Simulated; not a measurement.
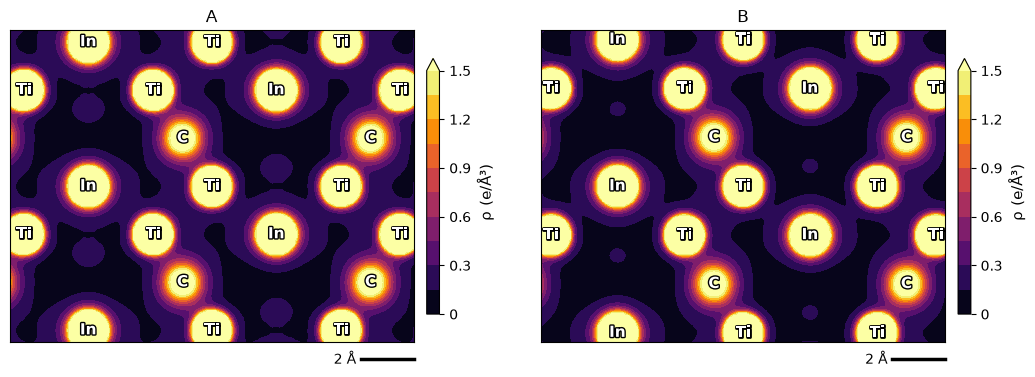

Ti2InC. The valence pseudo-density of two cells that differ in size and shape, on the (110) plane of each (indices in the axes of the calculation cell), at one length scale and on one colour scale: B has 16.1 Å³ an atom and A 15.2.

Theory: DFT PBE, scalar-relativistic, plane waves, PAW.

Question: What does the compression do to the bonding and the properties?

Answer: From the larger cell to the smaller, Ti–In goes from 3.13 to 3.04 Å, and the density at its midpoint from 0.17 to 0.19 e/Å³; Ti–Ti goes from 2.88 to 2.87 Å; Ti–C goes from 2.15 to 2.13 Å; the pressure goes from −6 to 0.0 GPa.

Cost: two timed runs behind this (inputs of 8 atoms) took 2.6 min of wall time each, on 2 threads of Intel Xeon at 2.7 GHz. The hosts were shared with other jobs. The program was a development build.
